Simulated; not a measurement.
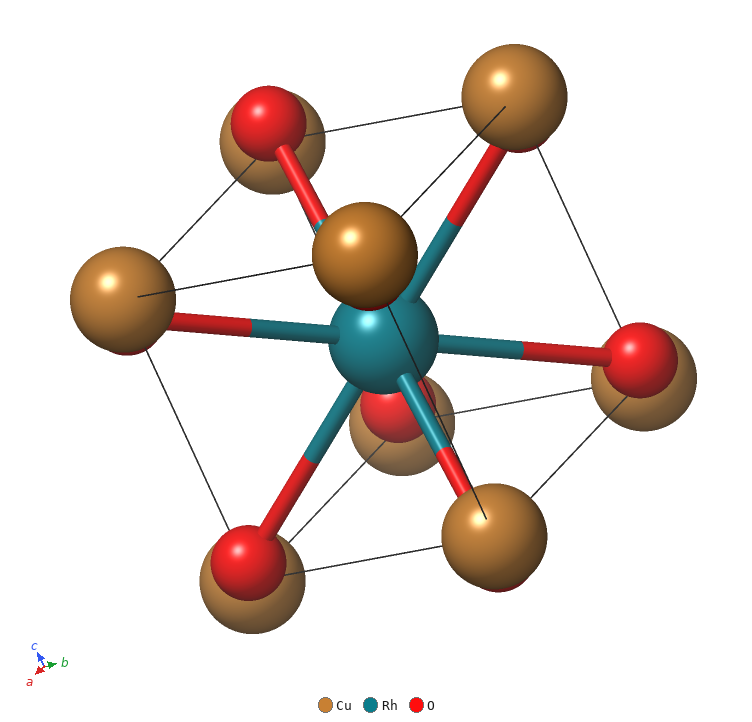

Structure drawing (ball-and-stick), viewed slightly off an axis. One simulation cell is framed, with atoms on its boundary repeated. Some atoms of the next cells are drawn as well.

The calculation's input:
```yaml
crystal:
  lattice:
    - [1.542747828, 0.8907058738, 5.6743320475]
    - [-1.542747828, 0.8907058738, 5.6743320475]
    - [0.0, -1.7814117475, 5.6743320475]
  atoms:
    - { symbol: Cu, position: [0.0, 0.0, 0.0] }
    - { symbol: Rh, position: [0.5, 0.5, 0.5] }
    - { symbol: O, position: [0.1072432469, 0.1072432469, 0.1072432469] }
    - { symbol: O, position: [0.8927567531, 0.8927567531, 0.8927567531] }
basis:
  ecutwfc: 500
kpoints:
  mp_grid: { grid: [12, 12, 12] }
  band_path:
    path:
      - [[0.0, 0.0, 0.0], [0.5, 0.5, 0.5], [0.81690673, 0.18309327, 0.5]]
      - [[0.5, -0.18309327, 0.18309327], [0.5, 0.0, 0.0], [0.0, 0.0, 0.0], [0.34154664, -0.34154664, 0.0]]
      - [[0.65845336, 0.0, 0.34154664], [0.5, 0.0, 0.5], [0.0, 0.0, 0.0]]
    npoints: 14
hamiltonian:
  xc: r2scan
scf:
  occupations: { method: gaussian, width: 0.02 }
  n_extra_bands: 10
output:
  forces: true
  stress: true
  eigenvalues: true
  populations: true
  dos: { projected: true, de: 0.02, nscf_kmesh: { grid: [18, 18, 18] } }
  bader: true
  write_density: true
  write_potential: true
  elf: true
  volumetric_format: npy
```
Run as:
```sh
dft run input.yaml --threads 1 --pin off --max-ram 2560MiB --backend cpu --events-out ev --progress --plain --runs-dir out
```

The calculation used an electronic-structure code, DFT r2SCAN, scalar-relativistic, plane waves, PAW, with an energy cutoff of 500 eV, the zone sampled with 12×12×12 points, Gaussian smearing of 0.02 eV, no spin polarisation.

What net charge does each kind of atom have (Bader)?

Cu +0.61 e; Rh +1.36 e; O -0.99 e.

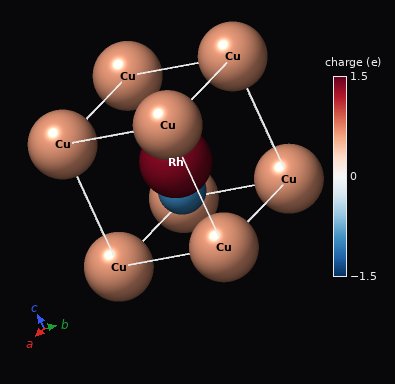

The atoms coloured by those charges.

The structure comes from a structure as deposited in the Crystallography Open Database. Earlier steps of the study may have refined or changed the cell and positions. It was the input of a calculation with the program.

Time and hardware: the r2SCAN single point behind this (4 atoms in its input) needed 2 min on one thread of AMD EPYC 7R43 (Zen 3). The host was shared, and the program was a development build.
